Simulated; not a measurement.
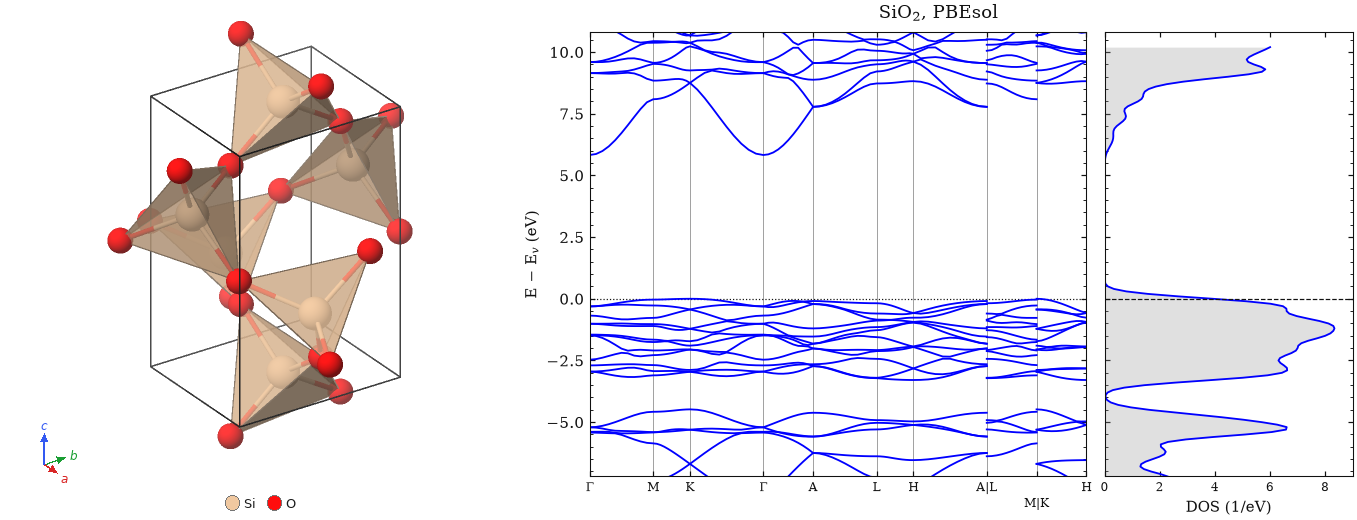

Band structure and density of states, beside the structure. Energies are counted from the top of the valence band. The DOS curve is built from the levels of the k mesh with Gaussians 0.55 eV wide, which also blur the band edges; ripples of that width can come from the mesh.

Structure: SiO2, space group P3_221, 9 atoms in the cell; a = 4.917 Å, c = 5.432 Å (hexagonal axes).

Level of theory: PBEsol, built-in PAW, no spin polarisation, no spin-orbit coupling, 6×6×5 k mesh, 420 eV cutoff.

Question: Metal, semiconductor or insulator, and what is the gap?

Answer: The bands leave a gap. The gap along this path is 5.83 eV and indirect, from the valence-band top at K to the conduction-band bottom at Γ; the smallest direct gap is 6.12 eV, between Γ and A. At M the top valence band lies only 0.03 eV lower.

Question: How much do the top valence band and the lowest conduction band disperse along the path?

Answer: The top valence band spans 0.6 eV and the lowest conduction band 3.0 eV.

The PAW data sets were made with another functional. LDA, GGA and most meta-GGA functionals understate gaps.

Run time: the PBEsol band structure behind this (9 atoms in its input) took 8.7 s of wall time on 4 threads of Intel Xeon 6975P-C (Granite Rapids), with a peak memory of 0.61 GiB. Launch command: `dft run input.yaml --threads 4 --pin off --max-ram 11264MiB --backend cpu --events-out ev --progress --plain --runs-dir out`. The host was shared, and the program was a development build.
